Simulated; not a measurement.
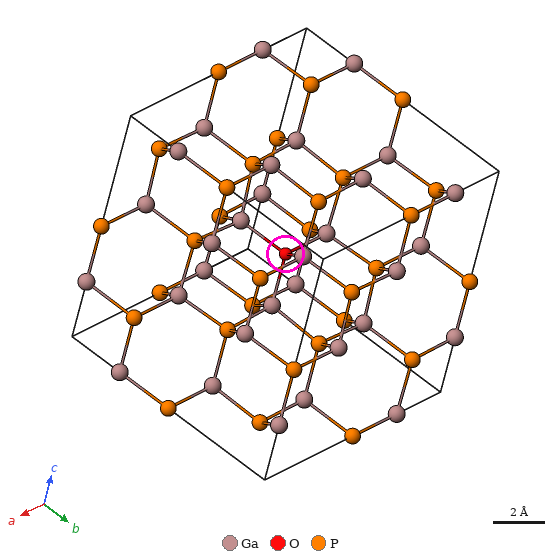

Ball-and-stick representation of a periodic structure, projected from a general direction. Lines trace the edges of the supercell. The host is GaP, in a cell of 32 sites, and the cell carries a charge of +1. A ring marks the defect's site.

Describe the defect.

Oxygen on a phosphorus site (a substitutional impurity). It is bonded to four Ga in a tetrahedral arrangement at about 2.2 Å.

The atoms were relaxed in the host's cell with the program, DFT PBE, scalar-relativistic, plane waves, PAW.

Run time: the PBE relaxation behind this (32 atoms in its input) took 23 s of wall time on 8 threads of Arm Neoverse V1, with a peak memory of 1.5 GiB. The machine was shared, so the time is rough. The program was a development build.
